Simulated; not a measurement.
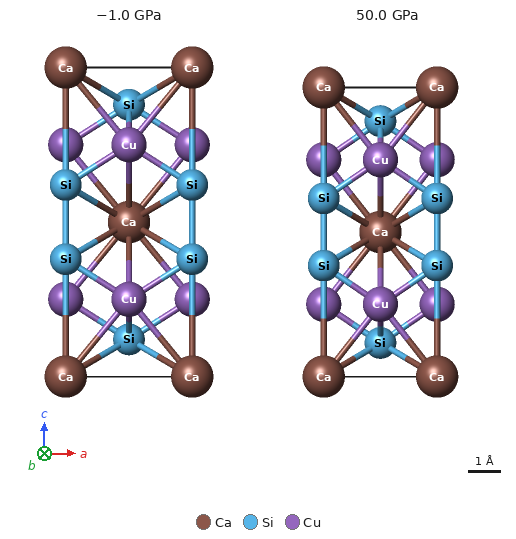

A crystal of CaCu2Si2 (set up in I4/mmm), relaxed (cell and atoms) at several target pressures. The picture shows the first and the last member. The picture is a ball-and-stick view of the conventional cell (2 times the calculation's cell), seen along the b axis. Lengths and directions refer to the drawn axes.

Computed with an electronic-structure code: DFT r2SCAN, scalar-relativistic, plane waves, PAW. (plane-wave cutoff 500 eV; k-point mesh 12 × 12 × 12 at −1.0 to 12.0, 14 × 14 × 14 at 25.0 and 50.0 GPa; occupations gaussian; smearing width 0.1 eV; no spin polarisation; cell and atoms relaxed; force threshold 0.008 eV/Å)

| pressure (GPa) | volume (Å³/atom) | a (Å) | c (Å) |
| --- | --- | --- | --- |
| −1.0 | 16.211 | 4.049 | 9.890 |
| 0.0 | 16.041 | 4.033 | 9.861 |
| 1.0 | 15.889 | 4.019 | 9.835 |
| 4.0 | ? | ? | ? |
| 12.0 | 14.571 | 3.893 | 9.615 |
| 25.0 | 13.518 | 3.778 | 9.468 |
| 50.0 | 12.186 | 3.629 | 9.251 |

Estimate the missing row from the others, and compare with the calculation.

Answer. Murnaghan's form V = V₀(1 + B′P/B₀)^(−1/B′), with V₀ = 16.041 Å³ from the row at zero pressure, fits the other rows with B₀ = 104 GPa and B′ = 3.77 (largest miss 0.012 Å³). At 4.0 GPa it gives 16.041 × (1 + 3.77 × 4.0/104)^(−1/3.77) = 15.475 Å³ per atom. The calculation gives 15.470 Å³/atom (a = 3.980 Å, c = 9.767 Å). The estimate is 0.005 Å³/atom too high. From the first member to the last: Ca–Si 3.100 → 2.783 Å, Cu–Cu 2.863 → 2.566 Å, Ca–Cu 3.195 → 2.940 Å.

The whole series:

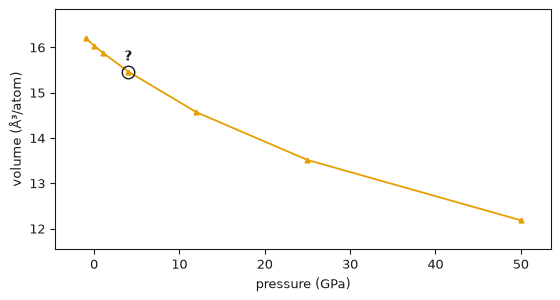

Each member starts from this one structure; whether another phase lies lower wasn't checked.

Timing: 7 of the runs behind this (inputs of 5 atoms) took 3.2 to 8.3 min of wall time each (median 4.9 min), on one thread of Arm Neoverse V1 or Intel Xeon at 2.5 GHz (Skylake/Cascade Lake). For example: r2SCAN cell relaxation, 7.8 min. Launch command: `dft run input.yaml --threads 1 --pin off --max-ram 2560MiB --backend cpu --events-out ev --progress --plain --runs-dir out`. The hosts were shared with other jobs. The program was a development build.
